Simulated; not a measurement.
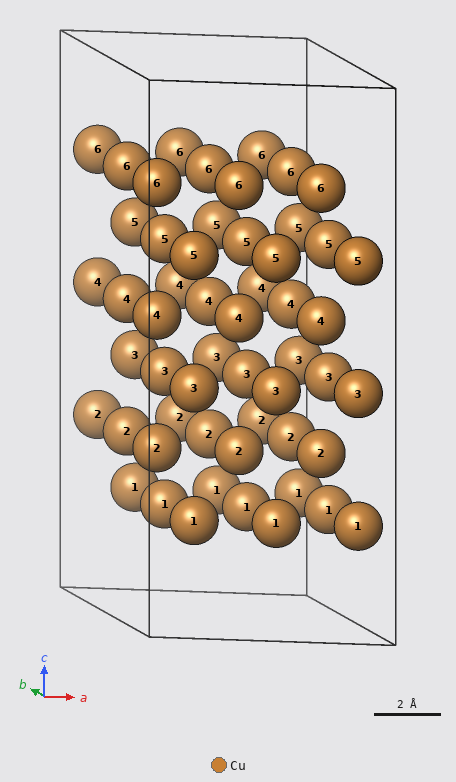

Fig. 1: The structure as given in the input (spheres-only view of the 3 × 3 repeat of the cell, with the vacuum cut short, seen slightly off an axis; atoms are numbered from 1 in the order of the input).

Single-point calculation, with input and output: Cu

System: Cu (slab, 6 atoms in the cell).
Method: DFT PBEsol, scalar-relativistic, plane waves, PAW, no spin polarisation.

The structure derives from a Materials Project entry. It belongs to a series of runs on one base structure; here: (0 0 1) slab cut from the bulk. Figures and captions count atoms from 1; the log counts them from 0 in places.

## Log
```
Engine: dft, aarch64-unknown-linux-gnu
Pseudopotentials: kind: paw
Pseudopotential: Cu, paw, valence charge 19, recommended cutoff 420 eV (normal), Cu.paw
Functional definition: PBEsol
  exchange = pbesol_x
  correlation = pbesol_c
Crystal: 6 atoms, lattice volume = 139.158 Å³
Basis set: ecut = 420 eV, 2767 PW (Γ), exchange–correlation on 36×36×360 points (8 copies of the dense FFT grid, shifted against one another)
Bands: 69, of which v1, the nominal top of the filled ones, is band 57 counted from 1 (56 counted from 0)
Symmetry: 6 space group operations
k-points: 27 of 225 (time reversal used)
Non-local potential: Cu, projectors of the file, l = 0: 3, l = 1: 2, l = 2: 3, l = 3: 1
PAW form: soft (Blöchl's): semilocal exchange-correlation on the pseudo side does not see the compensation charge
PAW frozen core: Cu, regenerated for the run's functional, and the local potential with it (the file was generated under x = pbe(κ = 0.804, μ = 0.2195149727645171), c = pbe(β = 0.06672455060314922))
PAW one-centre angular grid: Cu, 590 points (default); XC on 64 Gauss nodes
Initial density: superposition of atomic densities (neutral atoms: chi_scale 0, normalization atom), corrected by the library's trained network
Initial wavefunctions: pseudopotential atomic-orbital guess
Functional: x = pbesol(κ = 0.804, μ = 0.12345679012345678), c = pbesol(β = 0.046)
SCF iter   1: F=—  HF=-39531.494909 eV  |F-HF|=—  |Δ(HF+E_count)|=         —  Δρ=1.56e-2  dr2=2.45e-1  ethr=1.77e-3  p=0.000 e·Å  D=2.29e-13 V/Å  ΔV_dip=-0.00 eV  dr2_dipole=1.43e-7  V_vac-E_F(+/−)=4.82/4.82 eV  ⟨swp⟩=7.0  Hψ=7567  notcnv=0  defer=63
efield: sawtooth ramp at fractional position 0.9800 (placed from the atoms, in the widest stretch of the axis that holds none; the zero of the levels goes with the place), width 0.0400; the density the first Hamiltonian is built on has a dipole p = 0.000 e·Å; the dipole correction subtracts the counter field D = 2.29e-13 V/Å, which shifts the + side's vacuum level by -0.00 eV against the − side's; the planar-averaged density in the ramp window peaks in size at 6.8e-5 e/Å³
preconditioner: auto → LDOS  [metal: Δε(μ)=0.075 eV  Ē_g=9.122 eV  σ=0.100 eV  W_gap=0.38  n_scr=20 (ndim 8)  ℏωp=25.6 eV  f_vac=0.481  D(μ)=2.61/eV (n_scr^D=14)  β→1.0]
SCF iter   2: F=—  HF=-39531.825858 eV  |F-HF|=—  |Δ(HF+E_count)|=   3.31e-1  Δρ=4.33e-2  dr2=1.40e0  ethr=2.15e-4  p=0.000 e·Å  D=4.75e-7 V/Å  ΔV_dip=-0.00 eV  dr2_dipole=6.29e-9  V_vac-E_F(+/−)=5.08/5.08 eV  ⟨swp⟩=3.0  Hψ=4590  notcnv=0  defer=141  recentre
SCF iter   3: F=—  HF=-39531.458297 eV  |F-HF|=—  |Δ(HF+E_count)|=   3.68e-1  Δρ=3.05e-3  dr2=2.28e-2  ethr=2.15e-4  p=0.000 e·Å  D=1.95e-7 V/Å  ΔV_dip=-0.00 eV  dr2_dipole=1.21e-8  V_vac-E_F(+/−)=4.93/4.93 eV  ⟨swp⟩=2.7  Hψ=3762  notcnv=0  defer=141
SCF iter   4: F=—  HF=-39531.456539 eV  |F-HF|=—  |Δ(HF+E_count)|=   1.76e-3  Δρ=1.71e-3  dr2=3.41e-3  ethr=2.00e-5  p=-0.000 e·Å  D=-4.44e-7 V/Å  ΔV_dip=0.00 eV  dr2_dipole=4.03e-9  V_vac-E_F(+/−)=4.97/4.97 eV  ⟨swp⟩=2.0  Hψ=2871  notcnv=0  defer=142
SCF iter   5: F=—  HF=-39531.456001 eV  |F-HF|=—  |Δ(HF+E_count)|=   5.37e-4  Δρ=7.05e-4  dr2=9.07e-4  ethr=2.99e-6  p=-0.000 e·Å  D=-1.07e-7 V/Å  ΔV_dip=0.00 eV  dr2_dipole=4.97e-9  V_vac-E_F(+/−)=4.99/4.99 eV  ⟨swp⟩=2.0  Hψ=2687  notcnv=0  defer=142
SCF iter   6: F=—  HF=-39531.455970 eV  |F-HF|=—  |Δ(HF+E_count)|=   3.12e-5  Δρ=1.43e-4  dr2=2.77e-5  ethr=7.96e-7  p=-0.000 e·Å  D=-7.26e-8 V/Å  ΔV_dip=0.00 eV  dr2_dipole=1.26e-9  V_vac-E_F(+/−)=5.00/5.00 eV  ⟨swp⟩=2.0  Hψ=2427  notcnv=0  defer=142
SCF iter   7: F=—  HF=-39531.455971 eV  |F-HF|=—  |Δ(HF+E_count)|=   1.36e-6  Δρ=1.14e-4  dr2=1.60e-5  ethr=2.43e-8  p=0.000 e·Å  D=5.53e-8 V/Å  ΔV_dip=-0.00 eV  dr2_dipole=7.38e-10  V_vac-E_F(+/−)=5.01/5.01 eV  ⟨swp⟩=2.9  Hψ=3308  notcnv=0  defer=142
SCF iter   8: F=—  HF=-39531.455973 eV  |F-HF|=—  |Δ(HF+E_count)|=   1.94e-6  Δρ=2.40e-5  dr2=5.25e-7  ethr=1.41e-8  p=0.000 e·Å  D=5.75e-8 V/Å  ΔV_dip=-0.00 eV  dr2_dipole=2.65e-10  V_vac-E_F(+/−)=5.01/5.01 eV  ⟨swp⟩=2.0  Hψ=2444  notcnv=0  defer=142
SCF iter   9: F=-39531.455975 eV  HF=-39531.455975 eV  |F-HF|=3.31e-7  |Δ(HF+E_count)|=   1.22e-6  Δρ=9.23e-6  dr2=9.46e-8  ethr=8.77e-11  p=0.000 e·Å  D=5.75e-8 V/Å  ΔV_dip=-0.00 eV  dr2_dipole=1.13e-10  V_vac-E_F(+/−)=5.01/5.01 eV  ⟨swp⟩=19.5  Hψ=17040  notcnv=0
SCF 1 converged in 9 iterations: F = -39531.455975 eV  dr2 = 9.46e-8
  greatest PAW one-centre occupation: 1.000 electrons in one spin orbital (limit 2), on the Cu atom at site 5 (counted from 0), in its partial waves of l = 0
```

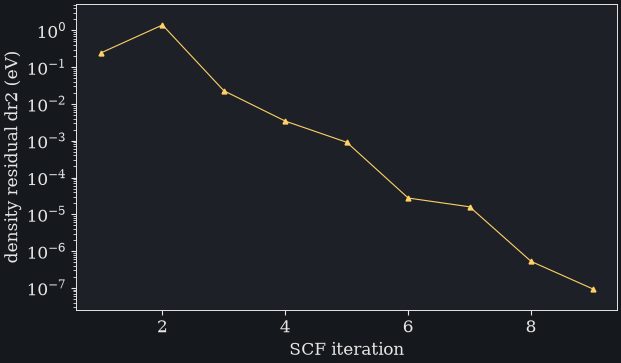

Fig. 2: Convergence of the self-consistent field: density residual dr2 against the SCF iteration. The residual comes down, with one marked jump up, by a factor of about 6, at step 2.

```
WARN: The output density's exchange-correlation potential varies sharply where the density is thin. Do not read a vacuum level from v_tot or v_xc, or from such a field of the output density. On a cell that repeats whose density bears no net charge and no dipole along the vacuum's axis use v_es (v_loc + v_h of the components); under efield.dipole_correction with no amplitude use v_es + v_field, which holds any external_charges[].barrier, or the levels of the report's work_function block, which leave it out; under a non-zero efield.amplitude the vacuum is tilted and has no level; on a cell that repeats and bears such a dipole with no correction it is tilted too, and efield.dipole_correction with no amplitude gives each side of its ramp a level where efield: is served; in a cell that repeats whose density bears a net charge (total_charge, or a fill off its count) it is curved and has none; of a slab under crystal.periodic whose density bears no net charge use v_es, which has a level on each side, short of where the two are joined; of another it falls or rises all the way out and has none; of a slab beside external_charges read slab_vacuum_level instead, which it has where they leave it neutral. The grid or the basis barely resolves most such structure, and the values can differ between equally converged runs; as a rule a tighter scf.convergence.dr2_threshold does not remove it. Where the density itself ripples (under the LDA too) a higher basis.ecutwfc lessens it. The files hold the spikes' plane waves up to the density's cutoff. Files: v_tot_of_output_density and the like, and their columns of v_z.tsv (output.write_potential); v_xc_of_output_density and the like, and their columns of v_comp_z.tsv (output.write_potential_components). Measured: with its Gaussian average of σ = 0.25 Å subtracted twice, the exchange-correlation potential is over 0.1 eV at 222 of the grid points where the equally averaged density (valence and model cores) is under 1e-3 e/Å³, and 0.401 eV at the most among them, at an averaged density of 2.5e-8 e/Å³. The input density's (outcome.potential() and, of a run that writes arrays, v_tot and v_xc) is over 0.1 eV, so measured, at 1930 points of its own thin density, 0.325 eV at the most. See output.write_potential in the manual, Limitations
SCF converged after 9 iterations
Free energy (F): -39531.455975 eV
Harris-Foulkes:  -39531.455975 eV  (|F-HF|=3.31e-7)
Internal energy: -39531.441928 eV  (E = F + TS)
E sigma→0 (E₀):  -39531.448952 eV
Entropy (-TS):   -0.014046 eV (-2.341 meV/atom)
Fermi energy:    6.014664 eV
Dipole field:    D = 0.000017 V/Å  (p = 0.000013 e·Å, saw-weighted, corrected)
Work function:   Φ+ = 5.0095 eV   Φ− = 5.0099 eV
Levels:          The Fermi level and band energies are counted from a zero that moves with the ramp; work functions are not
--- Per-component energies (eV) ---
  E_band       = -3368.624390
  E_kinetic    = 1802.065635
  E_local      = -264693.949634  (includes V_loc(G=0)·N_el)
  E_nonlocal   = 2351.447519
  E_hartree    = 130281.413879
  E_xc         = -533.427329
  E_vxc        = -691.338565  (∫ρ·V_xc dr)
  E_paw        = -9759.710943  (= ΣΔE_a)
  E_vpaw       = -2699.705232  (= ΣTr[D̂ρ^β])
  E_aug_tail   = 0.001562  (compensation charges beyond the density's cutoff)
  E_efield     = 0.000000  (sawtooth field / dipole correction)
  E_vefield    = 0.000000  (∫n·V_field dr)
  E_ewald      = 101019.480171
  E_core_change = 1.237213  (= ΣΔE_core)
  E_smearing   = -0.014046  (= −TS)
  E_closure    = -0.000000  (closes the sum)
  Σ components = -39531.455975   (vs F -39531.455975, Δ=0.00e0)
--- Forces (eV/Å), atoms counted from 1 ---
  atom   1  Cu    -0.00000000     0.00000000     0.05202251
  atom   2  Cu    -0.00000000     0.00000000    -0.07298365
  atom   3  Cu     0.00000000     0.00000000    -0.05106680
  atom   4  Cu     0.00000000    -0.00000000     0.05106682
  atom   5  Cu     0.00000000     0.00000000     0.07298316
  atom   6  Cu     0.00000000    -0.00000000    -0.05202398
  max |Σ_I F_I| component: 1.95e-6 eV/Å
--- Stress (GPa, compression-positive) ---
       -1.999693       0.000000       0.000000
        0.000000      -1.999693       0.000000
        0.000000       0.000000       0.024114
  P = ⅓ Tr σ = -1.3251 GPa (-13.251 kbar)
--- Band table (eV; the first three rows and the last of 27) ---
  k-point 0: bands = ["-106.3463", "-106.3379", "-106.2857", "-106.2856", "-105.9817", "-105.9817", "-63.8995", "-63.8489", "-63.8214", "-63.8214", "-63.8119", "-63.8119", "-63.7961", "-63.7826", "-63.7610", "-63.7610", "-63.7610", "-63.7610", "-63.4835", "-63.4835", "-63.4835", "-63.4835", "-63.4510", "-63.4510", "-3.5217", "-2.8308", "-1.8002", "-0.5890", "0.3683", "0.6626", "2.7326", "2.7408", "2.8882", "2.8882", "2.9088", "2.9088", "2.9290", "3.0066", "3.0066", "3.0599", "3.0888", "3.0888", "3.3160", "3.3160", "3.3185", "3.3185", "3.5670", "3.6166", "3.6166", "3.8603", "3.8603", "4.0800", "4.0800", "4.2287", "4.2287", "4.4098", "4.4098", "4.4106", "4.4106", "5.1214", "5.5716", "10.4671", "10.6427", "11.6963", "11.8676", "13.7097", "13.9910", "16.3646", "16.7514"]
  k-point 1: bands = ["-106.3457", "-106.3374", "-106.2852", "-106.2852", "-105.9812", "-105.9812", "-63.8981", "-63.8492", "-63.8246", "-63.8227", "-63.8171", "-63.8129", "-63.7948", "-63.7831", "-63.7651", "-63.7649", "-63.7621", "-63.7620", "-63.4877", "-63.4877", "-63.4846", "-63.4846", "-63.4505", "-63.4505", "-3.3742", "-2.6867", "-1.6620", "-0.4593", "0.4849", "0.7597", "2.6730", "2.7032", "2.7938", "2.8596", "2.9381", "2.9563", "2.9613", "2.9745", "3.0073", "3.0572", "3.1047", "3.1365", "3.2323", "3.2929", "3.3532", "3.3669", "3.4297", "3.6001", "3.6011", "3.8470", "3.8510", "4.0717", "4.0987", "4.2045", "4.2293", "4.2313", "4.4121", "4.4132", "4.4720", "5.4779", "5.9981", "10.5650", "10.7794", "11.8129", "11.9979", "13.8458", "14.1093", "16.5002", "16.8752"]
  k-point 2: bands = ["-106.3440", "-106.3362", "-106.2839", "-106.2838", "-105.9798", "-105.9798", "-63.8945", "-63.8525", "-63.8321", "-63.8298", "-63.8261", "-63.8156", "-63.7930", "-63.7858", "-63.7768", "-63.7746", "-63.7650", "-63.7649", "-63.4995", "-63.4995", "-63.4876", "-63.4875", "-63.4493", "-63.4493", "-2.9388", "-2.2631", "-1.2598", "-0.0896", "0.8109", "1.0256", "2.5093", "2.5463", "2.6539", "2.7675", "2.7996", "2.9143", "2.9335", "3.0457", "3.0745", "3.0853", "3.1391", "3.2022", "3.2523", "3.2657", "3.3025", "3.4186", "3.4935", "3.5480", "3.6189", "3.7493", "3.8287", "3.9090", "4.0504", "4.0528", "4.2336", "4.3306", "4.4147", "4.4231", "4.9245", "6.1429", "6.8827", "10.8568", "11.1897", "12.1760", "12.3894", "14.2537", "14.4671", "16.9051", "17.2451"]
  k-point 26: bands = ["-106.3290", "-106.3290", "-106.2732", "-106.2732", "-105.9690", "-105.9690", "-63.8952", "-63.8951", "-63.8951", "-63.8773", "-63.8510", "-63.8510", "-63.8289", "-63.8284", "-63.8166", "-63.8166", "-63.7885", "-63.7885", "-63.5518", "-63.5518", "-63.5509", "-63.5509", "-63.4399", "-63.4399", "1.7247", "1.8207", "1.8207", "1.9181", "1.9447", "1.9447", "2.0324", "2.1175", "2.1345", "2.2793", "2.2793", "2.6599", "2.6599", "2.7999", "2.7999", "3.2068", "3.2070", "3.2783", "3.2783", "3.4067", "3.4703", "3.6850", "4.0141", "4.2204", "4.2204", "4.2230", "4.3312", "4.3312", "4.3566", "4.3566", "9.3346", "9.6243", "9.6243", "9.9263", "9.9263", "10.0781", "10.6675", "10.6676", "11.1245", "12.4154", "13.3488", "13.3488", "13.8936", "14.4189", "14.4189"]
```

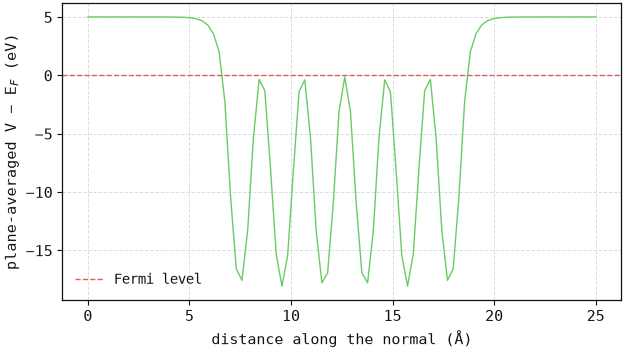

Fig. 3: Plane average of the electrostatic potential energy of an electron across the cell, from the Fermi level. The vacuum level lies 5.01 eV above the Fermi level.

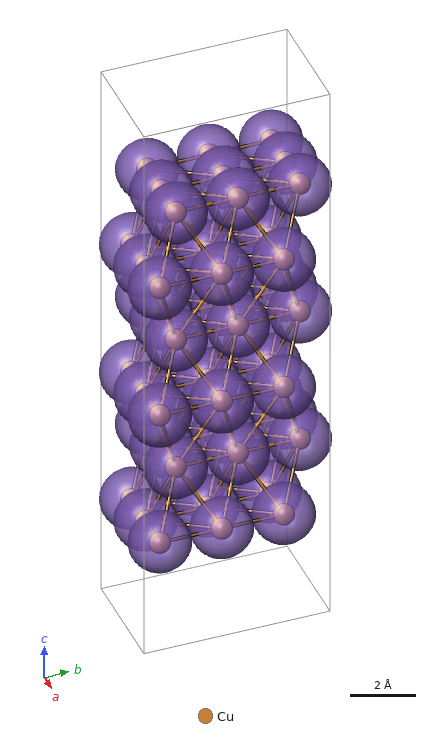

Fig. 4: Isosurface of the valence pseudo-density at 0.4 e/Å³ (purple), seen slightly off an axis. Sticks mark near contacts. At this value the density breaks into separate islands; it holds about 90 % of the electrons treated as valence (semicore included). It is pinched off along the Cu–Cu (2.52 Å) contacts. On the grid the lowest density along these lines, outside the cores, is 0.29 e/Å³ (Cu–Cu, 2.52 Å). The fields are those of the smooth PAW valence density.

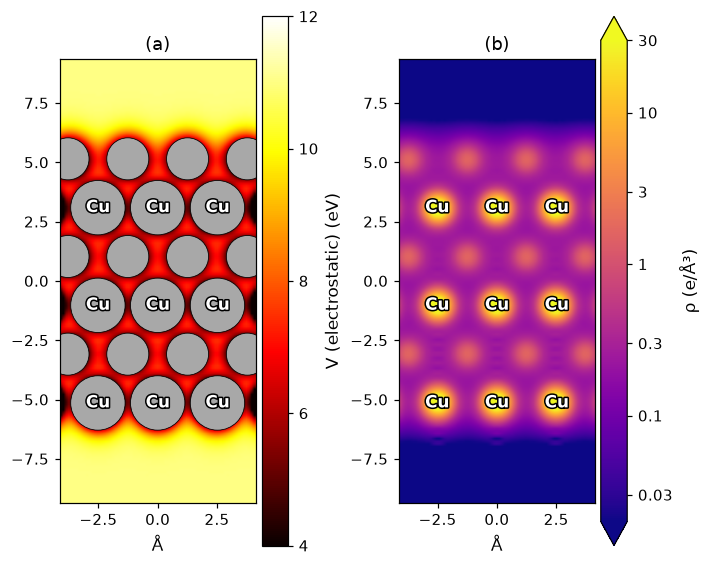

Fig. 5: (a) electrostatic potential (local pseudopotential plus Hartree) felt by an electron; (b) valence pseudo-density on the (11̄0) plane of the calculation cell, a cut from vacuum to vacuum. Grey discs, where drawn, cover atomic cores. The section cuts through Cu sites. Cu–Cu (2.52 Å): ρ is about 0.29 e/Å³ halfway. The density dies away to nearly zero in the vacuum.

This output came from the following input.

## The input
```yaml
crystal:
  lattice:
    - [2.5205910253, 0.0, 0.0]
    - [-1.2602955127, 2.1828958605, 0.0]
    - [0.0, 0.0, 25.2913081671]
  atoms:
    - { symbol: Cu, position: [0.6666666667, 0.3333333333, 0.2965445658] }
    - { symbol: Cu, position: [0.3333333333, 0.6666666667, 0.3779267395] }
    - { symbol: Cu, position: [0.6666666667, 0.3333333333, 0.4593089132] }
    - { symbol: Cu, position: [0.3333333333, 0.6666666667, 0.5406910868] }
    - { symbol: Cu, position: [0.6666666667, 0.3333333333, 0.6220732605] }
    - { symbol: Cu, position: [0.3333333333, 0.6666666667, 0.7034554342] }
basis:
  ecutwfc: 420
kpoints:
  mp_grid: { grid: [15, 15, 1] }
hamiltonian:
  xc: pbesol
scf:
  occupations: { method: gaussian, width: 0.1 }
output:
  forces: true
  stress: true
  eigenvalues: true
  write_density: true
  write_potential: true
  elf: true
  volumetric_format: npy
efield:
  axis: 3
  dipole_correction: true
  ramp_width: 0.04
```

Command:
```bash
dft run input.yaml --threads 1 --pin off --max-ram 2560MiB --backend cpu --events-out ev --progress --plain --runs-dir out
```

## Key numbers

```csv
quantity,value
outcome,converged
electrons treated,114
free energy,−39531.4560 eV
"work function, top face",5.01 eV
"work function, bottom face",5.01 eV
Fermi energy,6.015 eV
gap on the k-point mesh,none (metallic)
work function (upper face),5.01 eV
largest force (length of the vector),0.073 eV/Å
hardware,"1 thread of Arm Neoverse V1, 24 GiB of memory available, shared host"
wall time,45 s
peak memory,0.45 GiB
```

## Notes

The program warns: the exchange-correlation potential is rough where the density is thin.
